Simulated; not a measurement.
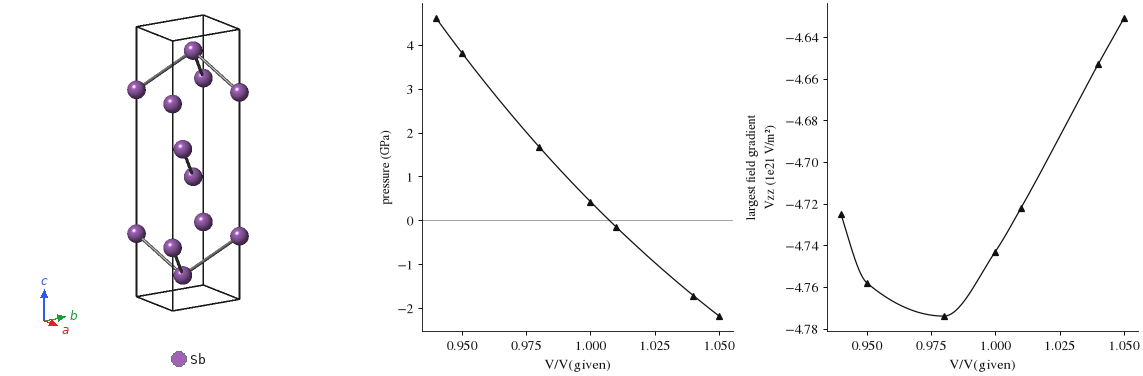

Figure. Pressure and largest field gradient Vzz against V/V(given) for Sb, space group R-3m (No. 166). The conventional cell is drawn beside the plot.

V(given) is 29.99 Å³/atom.

The pressure falls from 4.610 GPa at V/V(given) 0.94 to −2.185 GPa at 1.05, and changes sign near 1.01. The largest field gradient Vzz goes from −4.725 1e21 V/m² at V/V(given) 0.94 to −4.631 1e21 V/m² at 1.05, not monotonically, with a low of −4.774 1e21 V/m² at 0.98. The volume at zero pressure from a fit of the pressures is 30.2 Å³/atom. The bulk modulus from that fit is 57.6 GPa.

How it was computed, with an electronic-structure code: periodic Kohn-Sham DFT of a crystal at fixed atoms, scaled to the stated factor times the given cell; pressure positive in compression. Level: PBEsol.

```json
{"setting": "method", "value": "all-electron PAW"}
{"setting": "relativity", "value": "scalar"}
{"setting": "k mesh", "value": "9×9×9"}
{"setting": "occupations", "value": "Fermi–Dirac"}
{"setting": "smearing width", "value": "0.05 eV"}
{"setting": "nucleus", "value": "Gaussian"}
```

Cell as given: a = 4.493 Å, b = 4.493 Å, c = 4.493 Å, α = 57.20°, β = 57.20°, γ = 57.20°; 2 atoms.

Caveats: field gradient without spin-orbit coupling on heavy atoms; no gap: field gradients move with the k mesh; no spin-orbit coupling on heavy atoms; small gap, it may come from the mesh; the atomic fractions, and in a volume scan the shape, are frozen while scaling, which makes layered, chain and framework solids too stiff.

Run times: 7 timed runs behind this (inputs of 2 atoms) took 4.6 to 8.5 s of wall time each (median 5 s), on one thread of Arm Neoverse V2. Launch command: `dft run input.yaml --threads 1 --pin off --max-ram 3072MiB --backend cpu --events-out ev --progress --plain --runs-dir out`. The hosts were shared with other jobs. The program was a development build.
